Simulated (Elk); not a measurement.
# Pb: 7 runs along one coordinate

System: Pb (P6₃/mmc, 2 atoms in the cell).
Method: Kohn-Sham DFT of a periodic cell, LDA, APW+lo converged, no spin polarisation (Elk 11.2.3 (patched build)).

The 7 runs differ only in the geometry, by an even scaling of the cell at fixed fractional positions. The structure derives from an entry of the Crystallography Open Database.

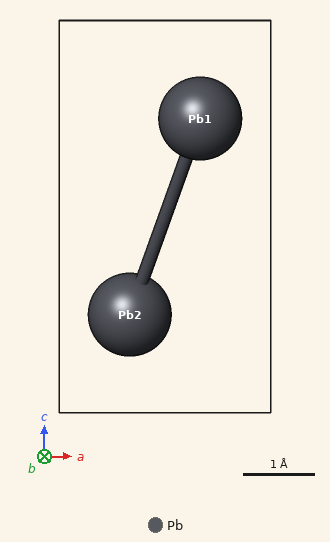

Figure 1. The structure of run 4 (ball-and-stick view of the cell of the calculation, along the b axis; atoms are numbered from 1 in the order of the input). An atom can appear more than once, as a periodic image.

### Input of run 4
```
tasks
  0

xctype
  3

rgkmax
  10.0

gmaxvr
  20.0

lmaxapw
  10

lmaxo
  10

nrmtscf
  1.5

nxlo
  2

lorbcnd
  .true.

nempty
  8

epspot
  1e-06

epsengy
  1e-05

maxscl
  120

stype
  3

swidth
  0.001837466

tforce
  .true.

sppath
  './'

avec
  6.57624691370 0.00000000000 0.00000000000
  -3.28812345685 5.69519688888 0.00000000000
  0.00000000000 0.00000000000 10.56356903666

atoms
  1
  'Pb.in'
  2
  0.6666666667 0.3333333333 0.7500000000   0.000 0.000 0.000
  0.3333333333 0.6666666667 0.2500000000   0.000 0.000 0.000

ngridk
  9 9 5
```

Command:
```bash
OMP_NUM_THREADS=2 elk
```

Run 6 differs from it as follows:
```diff
-  6.57624691370 0.00000000000 0.00000000000
-  -3.28812345685 5.69519688888 0.00000000000
-  0.00000000000 0.00000000000 10.56356903666
+  6.66278640247 0.00000000000 0.00000000000
+  -3.33139320114 5.77014228464 0.00000000000
+  0.00000000000 0.00000000000 10.70257930748
```

### Results, with one run withheld

```tsv
run	volume per atom (Å³)	free energy per atom, from the lowest run given (meV)
1	27.555	12.40
2	28.141	3.92
3	28.727	0.00
4	29.314	0.04
5	29.900	3.52
6	30.486	?
7	31.073	19.26
```

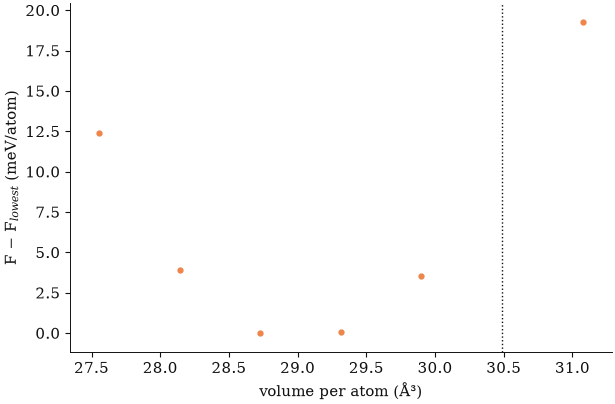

Figure 2. Free energy per atom of the runs given; the dotted line marks run 6.

What should run 6 give?

A cubic polynomial in V^(−2/3) (the Birch–Murnaghan form), fitted to the 6 runs given, misses them by at most 0.01 meV per atom. With x = V^(−2/3) − 0.10575 Å⁻², it reads F = −0.42886 − 295.91 x + 9.0842e+05 x² + 7.0132e+06 x³ (meV per atom). At run 6 it gives 10.06 meV per atom, and the run itself gives 10.04. The fit has its minimum at 29.012 Å³ per atom, where V d²F/dV² gives 50.2 GPa. Cell shape and fractional positions are held, so this is the stiffness under even scaling; the relaxed bulk modulus wasn't computed.

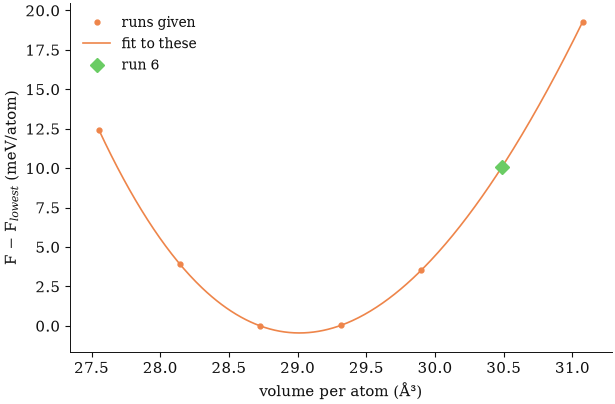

Figure 3. The fit and the withheld run.

### End of the output (run 6)
```
[...]



Charges :
 core                        :    136.0000000
 valence                     :    28.00000000
 interstitial                :    3.323069814
 muffin-tins (core leakage)
  species : 1 (Pb)
   atom 1                    :    80.33846509     (  0.1193784566E-02)
   atom 2                    :    80.33846509     (  0.1193784566E-02)
 total in muffin-tins        :    160.6769302
 total calculated charge     :    163.9976122
 total charge                :    164.0000000
 error                       :   0.2387802069E-02

┌──────────────────────────────┐
│ Self-consistent loop stopped │
└──────────────────────────────┘

Warning : core states of species 1 leak from the muffin-tin :   0.1193784566E-02

Wrote STATE.OUT

Forces :
 species :    1 (Pb)
  atom :    1
   Hellmann-Feynman          :     0.00000000   -0.00000000    0.00000000
   IBS                       :    -0.00000000    0.00000000    0.00000000
   total force               :    -0.00000000   -0.00000000    0.00000000
   total magnitude           :     0.00000000
  atom :    2
   Hellmann-Feynman          :    -0.00000000    0.00000000    0.00000000
   IBS                       :     0.00000000   -0.00000000   -0.00000000
   total force               :     0.00000000    0.00000000   -0.00000000
   total magnitude           :     0.00000000
```

The program warns: core states of species 1 leak from the muffin-tin. Spin–orbit coupling is left out, which matters for Pb.

Time and hardware: 7 timed runs behind this (LDA equation of state; inputs of 2 atoms) took 46 to 51 s of wall time each (median 49 s), on 2 threads of Arm Neoverse V2. The hosts were shared with other jobs, which can slow a run.
